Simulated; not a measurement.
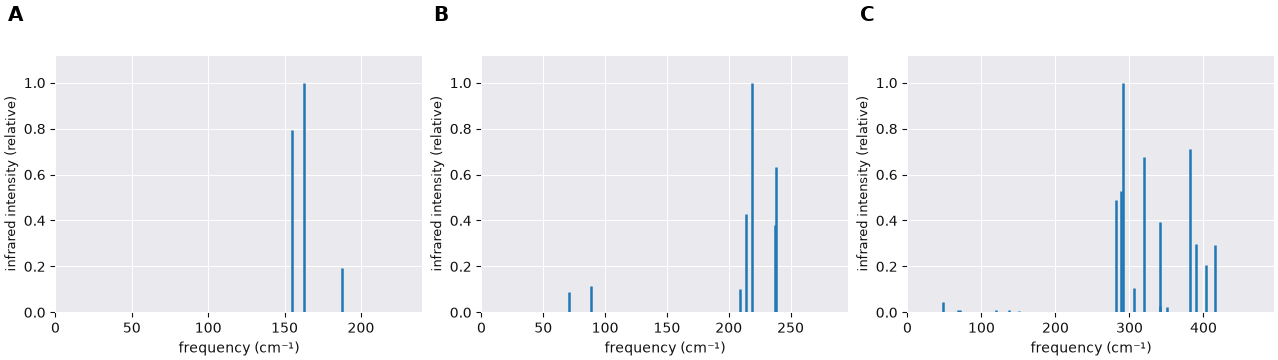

Each panel shows the infrared spectrum of the zone-centre phonons for one of these solids: Al₂Se₃, Cc (No. 9), 24.5 Å³/atom; CaCl₂, Pnnm (No. 58), 27.3 Å³/atom; LaCl₃, P6_3/m (No. 176), 25.8 Å³/atom.

How it was computed, with an electronic-structure code: perturbation theory at the zone centre of a relaxed insulator, optical modes (intensities summed over a level), dielectric tensors and Born charges, a negative frequency is imaginary, spin-unpolarised plane waves. Level: PBEsol.

Q: Match the panels to the solids.

A: A is LaCl₃ (strongest line at 162.8, highest clear line at 187.7 cm⁻¹); B is CaCl₂ (strongest line at 219.1, highest clear line at 238.2 cm⁻¹); C is Al₂Se₃ (strongest line at 290.7, highest clear line at 415.9 cm⁻¹).

For Al₂Se₃, limits of the calculation: empty bands loosely converged; response not fully shown to be converged on the k mesh; reference bands not vouched for.

Timing: 3 timed runs behind this (PBEsol phonon) took 1.8 to 6.7 min of wall time each, on 2 threads of AMD EPYC 7R13 (Zen 3), plus one NVIDIA H100 GPU for one of the runs. The hosts were shared with other jobs. The program was a development build.
